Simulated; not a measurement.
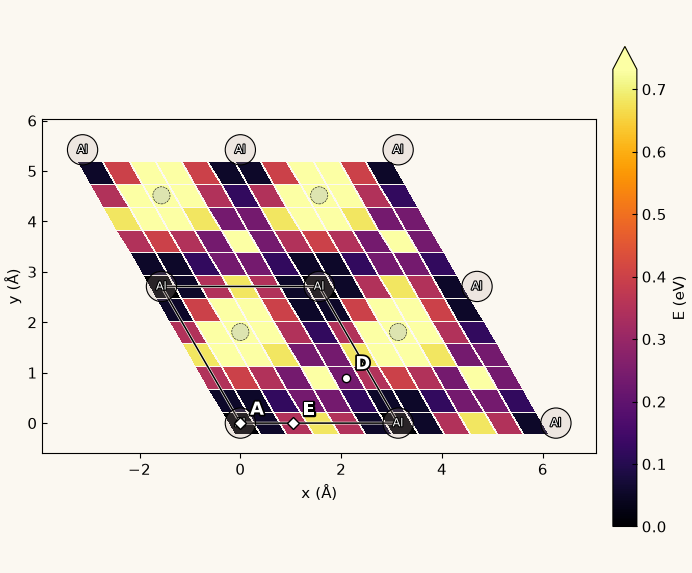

F on an AlN(001) slab cut from the P6_3mc phase, its upper half relaxed before the scan (8 atoms of substrate and one adsorbate in a 1 × 1 cell). 
- F is moved over the surface cell; relaxed at each place: the height of the adsorbate's atoms; substrate rigid; the origin of the map has the adsorbate above Al8.
- Places are given modulo a cell vector. The map is drawn in real space over the plane of the surface.
- Grid: 6 × 6 points; 10 points were computed and 26 follow by symmetry.
- Energies are in eV, from the lowest grid point.
- At some places the adsorbate sinks to or below the level of the top layer. With one adsorbate in each 1 × 1 cell, its nearest image is 3.1 Å away, so neighbouring adsorbates interact.
- All numbers below come from an electronic-structure code, DFT PBE, scalar-relativistic, plane waves, PAW. Settings: cutoff 420 eV, k-mesh 9×9×1, gaussian smearing 0.05 eV, spin-polarised.

In the figure: one coloured cell a grid point, labelled circles for the atoms of the top layer and small ones for the second layer, the outline of one cell of the 2 × 2 shown, one colour for all values above the top of the scale, lettered points.

Question: Rank the lettered points by energy, lowest first.

Answer: A (0.00 eV), D (0.24 eV), E (0.35 eV).

PAW datasets: the set soft_1.

The run behind this (9 atoms in its input) took 37 min on one thread of Arm Neoverse V2. Launch command: `dft run input.yaml --threads 1 --pin off --max-ram 3072MiB --backend cpu --events-out ev --progress --plain --runs-dir out`. The host was shared, so the time is rough. The program was a development build.
